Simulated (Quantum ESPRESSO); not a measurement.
**Energy of SnTe along an even scaling of the cell**

System: SnTe (2 atoms in the cell).
Method: Kohn-Sham DFT of a periodic cell, rev-vdW-DF2, PseudoDojo 0.4.1 SR PBE standard, no spin polarisation (Quantum ESPRESSO 7.5).

The 7 runs differ only in the geometry, by an even scaling of the cell at fixed fractional positions. The structure derives from an entry of the Crystallography Open Database.

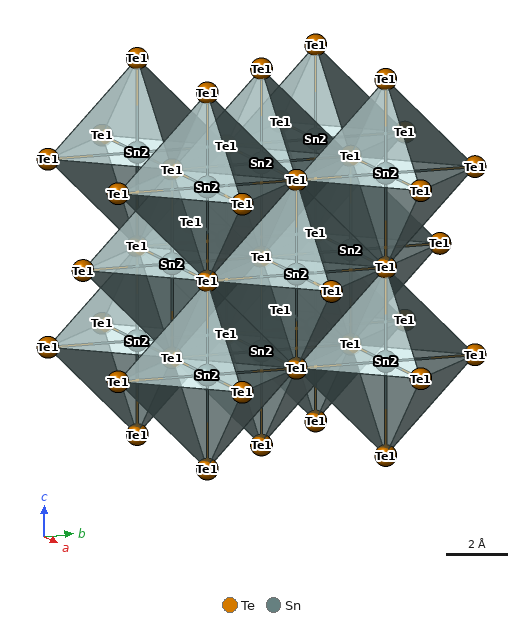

Figure 1. The structure of run 4 (polyhedral view of the cell 4 times as large as that of the calculation, set on its symmetry axes, seen slightly off an axis; polyhedra are completed across the faces of the cell; atoms are numbered from 1 in the order of the input).

### Input of run 4
```
&CONTROL
  calculation = 'scf'
  prefix = 'pwscf'
  outdir = './tmp'
  pseudo_dir = './pseudo'
  tprnfor = .true.
  tstress = .true.
  disk_io = 'nowf'
/
&SYSTEM
  ibrav = 0
  nat = 2
  ntyp = 2
  ecutwfc = 80
  nbnd = 22
  input_dft = 'vdw-df2-b86r'
  occupations = 'smearing'
  smearing = 'fd'
  degauss = 0.00367493
/
&ELECTRONS
  conv_thr = 4d-10
  electron_maxstep = 120
  mixing_beta = 0.5
/
ATOMIC_SPECIES
Te   127.6000 Te.upf
Sn   118.7100 Sn.upf
CELL_PARAMETERS angstrom
   0.0000000000    3.1508500000    3.1508500000
   3.1508500000    0.0000000000    3.1508500000
   3.1508500000    3.1508500000    0.0000000000
ATOMIC_POSITIONS crystal
Te     0.5000000000    0.5000000000    0.5000000000
Sn     0.0000000000    0.0000000000    0.0000000000
K_POINTS automatic
7 7 7 0 0 0
```

Command:
```bash
OMP_NUM_THREADS=1 pw.x -in pw.in > pw.out
```

Lattice vectors (Å) and fractional positions of run 4:
```
   0.000000    3.150850    3.150850
   3.150850    0.000000    3.150850
   3.150850    3.150850    0.000000
Te  0.500000  0.500000  0.500000
Sn  0.000000  0.000000  0.000000
```

Run 3 differs from it as follows:
```diff
-   0.0000000000    3.1508500000    3.1508500000
-   3.1508500000    0.0000000000    3.1508500000
-   3.1508500000    3.1508500000    0.0000000000
+   0.0000000000    3.1297027185    3.1297027185
+   3.1297027185    0.0000000000    3.1297027185
+   3.1297027185    3.1297027185    0.0000000000
```

### Results, with one run withheld

```csv
run,volume per atom (Å³),"free energy per atom, from the lowest run given (meV)",pressure (GPa),gap on the mesh (eV)
1,29.404,45.12,5.15,0.63
2,30.030,27.49,3.87,0.68
3,30.656,?,?,?
4,31.281,6.02,1.67,0.67
5,31.907,1.27,0.74,0.67
6,32.532,0.00,−0.11,0.68
7,33.158,1.85,−0.87,0.68
```

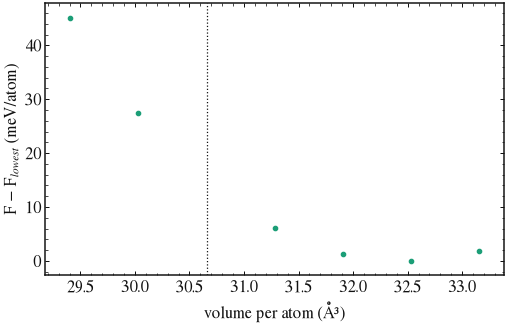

Figure 2. Free energy per atom of the runs given; the dotted line marks run 3.

Fit the runs given and predict run 3.

A cubic polynomial in V^(−2/3) (the Birch–Murnaghan form), fitted to the 6 runs given, misses them by under 0.01 meV per atom. With x = V^(−2/3) − 0.10060 Å⁻², it reads F = 5.4125 + 4663.8 x + 1.0048e+06 x² + 1.7791e+06 x³ (meV per atom). At run 3 it gives 14.61 meV per atom, and the run itself gives 14.61. The slope of the fit gives a pressure −dF/dV of 2.73 GPa there, and the run prints 2.71 GPa. The fit has its minimum at 32.464 Å³ per atom, where V d²F/dV² gives 42 GPa: the bulk modulus at this level, since symmetry fixes the shape and the positions. The gap on the mesh lies between 0.63 eV (run 1) and 0.68 eV (run 7); run 3 has 0.67 eV. These are gaps of this functional on this mesh, which can miss the band edges; they aren't the measured gap.

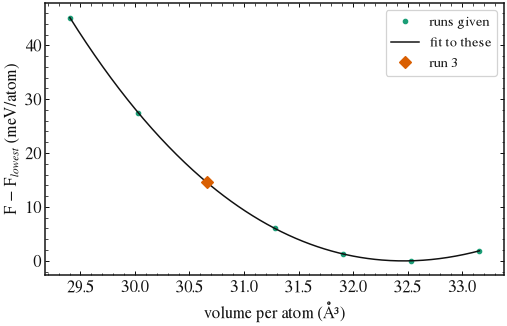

Figure 3. The fit and the withheld run.

### Some lines of the output (run 3)
```
[...]
     unit-cell volume          =     413.7480 (a.u.)^3
     number of k points=    20  Fermi-Dirac smearing, width (Ry)=  0.0037
     total energy              =    -367.25165775 Ry
     total energy              =    -367.25574211 Ry
     total energy              =    -367.25602782 Ry
     total energy              =    -367.25604581 Ry
     total energy              =    -367.25604750 Ry
     total energy              =    -367.25604767 Ry
     the Fermi energy is    10.2233 ev
!    total energy              =    -367.25604768 Ry
     The total energy is F=E-TS. E is the sum of the following terms:
     Computing stress (Cartesian axis) and pressure
          total   stress  (Ry/bohr**3)                   (kbar)     P=       27.12
```

Notes: The record of the run, not the program, notes: potentials made for another functional. Points of doubt noted for this run: potentials made for another functional.

Time and hardware: 7 timed runs behind this (rev-vdW-DF2 single point; inputs of 2 atoms) needed 92 s to 1.7 min of wall time each (median 94 s), on one thread of Arm Neoverse V1. The hosts were shared with other jobs.
